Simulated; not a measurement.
```xyz
10
Lattice="6.6628 0.0000 0.0000 0.0000 -6.6628 0.0000 0.0000 0.0000 -4.1128" Properties=species:S:1:pos:R:3 pbc="T T T"
Sc    3.3314   -3.3314   -2.0564
Sc    0.0000    0.0000    0.0000
Ag    4.6641   -5.9987   -2.0564
Ag    1.3327   -2.6673    0.0000
Ag    0.6641   -4.6641   -2.0564
Ag    3.9955   -1.3327    0.0000
Ag    1.9987   -0.6641   -2.0564
Ag    5.3301   -3.9955    0.0000
Ag    2.6673   -5.3301    0.0000
Ag    5.9987   -1.9987   -2.0564
```

Space group I4/m; started from the database_87 prototype, which need not be the ambient phase; computed without spin polarisation.

Method: DFT PBE, scalar-relativistic, plane waves, PAW.

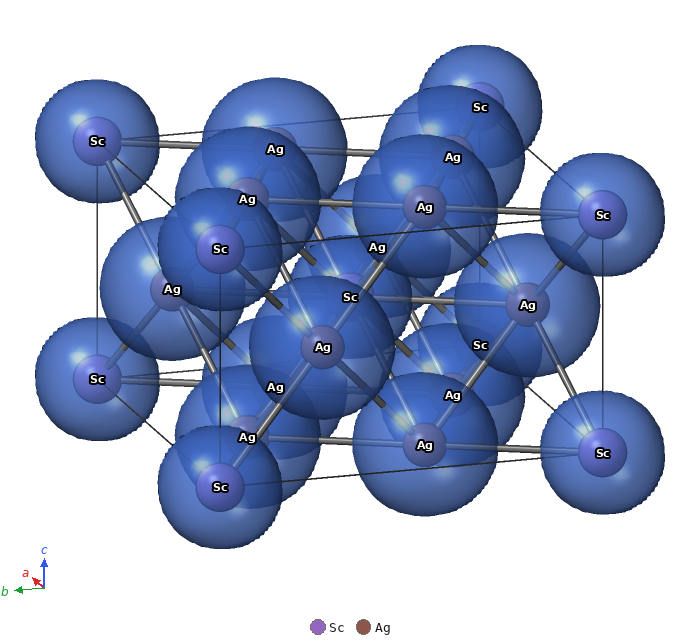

ScAg4. Isosurface of the valence electron density at 0.3 e/Å³ (blue), seen at an oblique angle. Sticks mark near contacts.

The density is the valence pseudo-density of a PAW calculation; it isn't the true density close to the nuclei.

Q: Which contacts does the surface bridge?

A: At this value the density breaks into separate islands; it holds about 90 % of the electrons treated as valence (semicore included). It bridges none of the near contacts. It is pinched off along the shortest Ag–Ag (2.94 Å) and Sc–Ag (2.94 Å) contacts. On the grid the lowest density along these lines, outside the cores, is 0.2 e/Å³ (Ag–Ag, 2.94 Å) and 0.16 e/Å³ (Sc–Ag, 2.94 Å).

Q: Does the calculation give a band gap?

A: It has no gap at the Fermi level at this level of theory.

The PBE cell relaxation behind this (5 atoms in its input) took 3.1 min (wall time) on one thread of Intel Xeon Platinum 8581C (Emerald Rapids), with a peak memory of 1 GiB. The command was `dft run input.yaml --threads 1 --pin off --max-ram 2560MiB --backend cpu --events-out ev --progress --plain --runs-dir out`. The host was shared, so the time is rough. The program was a development build.
